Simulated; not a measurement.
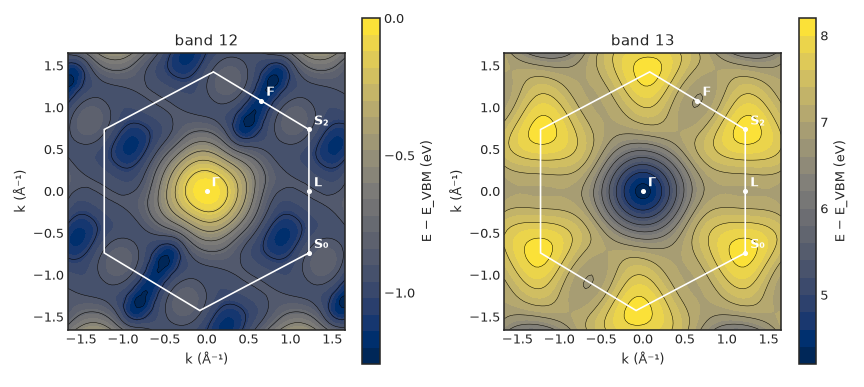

Two bands of Al2O3 (space group R3m, No. 160) over the plane through Γ, L and F: the highest mostly filled and the lowest mostly empty one.

Method: DFT PBE, scalar-relativistic, plane waves, PAW; levels and slopes on a k mesh at the converged density. No spin polarisation. Mesh 18×18×18, interpolated with the band slopes. Unrelaxed database geometry (residual pressure 8 GPa). The cell comes from a database of computed structures, not from a measurement.

### Give both levels and their distance at the named points.

```
point  lower band (eV)  upper band (eV)  distance (eV)
    Γ             0.00             4.30           4.30
    L            −0.89             6.97           7.87
    F            −1.20             6.78           7.97
```

### Where are the band edges of the whole zone?

The valence band has one maximum at Γ, principal masses 0.38, 1.63 and 1.63 mₑ; the conduction band has one minimum at Γ, principal masses 0.35, 0.35 and 0.40 mₑ. The gap is direct, 4.30 eV at this level of theory (semilocal functionals give gaps that are too small, and can reorder valleys that lie close).

The mesh is coarse (steps of 0.14 Å⁻¹).

Run time: the run behind this (5 atoms in its input) took 20 s of wall time on 2 threads of Intel Xeon 6975P-C (Granite Rapids), with a peak memory of 0.73 GiB. Command: `dft run input.yaml --threads 2 --pin off --max-ram 5120MiB --backend cpu --events-out ev --progress --plain --runs-dir out`. The host was shared, so the time is rough. The program was a development build.
